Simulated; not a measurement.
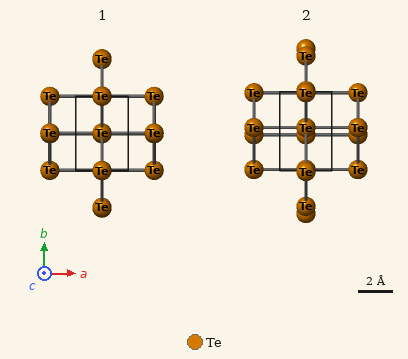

Two geometries of solid Te (set up in Pmc2_1), drawn at one scale. One is the start of a relaxation, the other its converged end. The picture is a ball-and-stick view of the cell of the calculation, seen along the c axis.

Level of theory: DFT PBE+D3(BJ), scalar-relativistic, plane waves, PAW. Settings: plane-wave cutoff 420 eV; k-point mesh 12 × 8 × 4; occupations gaussian; smearing width 0.1 eV; no spin polarisation; cell and atoms relaxed; force threshold 0.02 eV/Å; at most 70 steps.

> Which of the two is the end point?

Structure 1 is the relaxed one. After 4 accepted moves (5 points after the start) the energy has fallen by 24.8 meV per atom. The largest force component goes from 0.013 to 0.0058 eV/Å. Pressure: −2.25 GPa at the start and 0.01 GPa at the end. At 1 point the geometry stayed and the basis and grid were re-selected for the new cell (energy shift of 0.3 meV per atom at most each time). The largest moves relative to the cell, 0.18 Å, are those of Te atoms. The volume changes by −6.0 %, with a 3.131 → 3.138 Å (+0.2 %), b 4.743 → 4.474 Å (−5.7 %), c 8.986 → 8.934 Å (−0.6 %). Some distances before and after: Te–Te 3.461 → 3.186 Å, Te–Te 3.391 → 3.174 Å, Te–Te 3.063 → 3.136 Å, Te–Te 3.166 → 3.149 Å. Among the angles between lasting bonds that change: Te–Te–Te 175.0° → 179.3°, Te–Te–Te 92.6° → 90.1°. The space group stays Pmc2_1 (No. 26).

The PBE+D3(BJ) cell relaxation behind this (4 atoms in its input) took 2.5 min on 2 threads of Arm Neoverse V1, with a peak memory of 0.64 GiB. Command: `dft run input.yaml --threads 2 --pin off --max-ram 5120MiB --backend cpu --events-out ev --progress --plain --runs-dir out`. The host was shared with other jobs. The program was a development build.
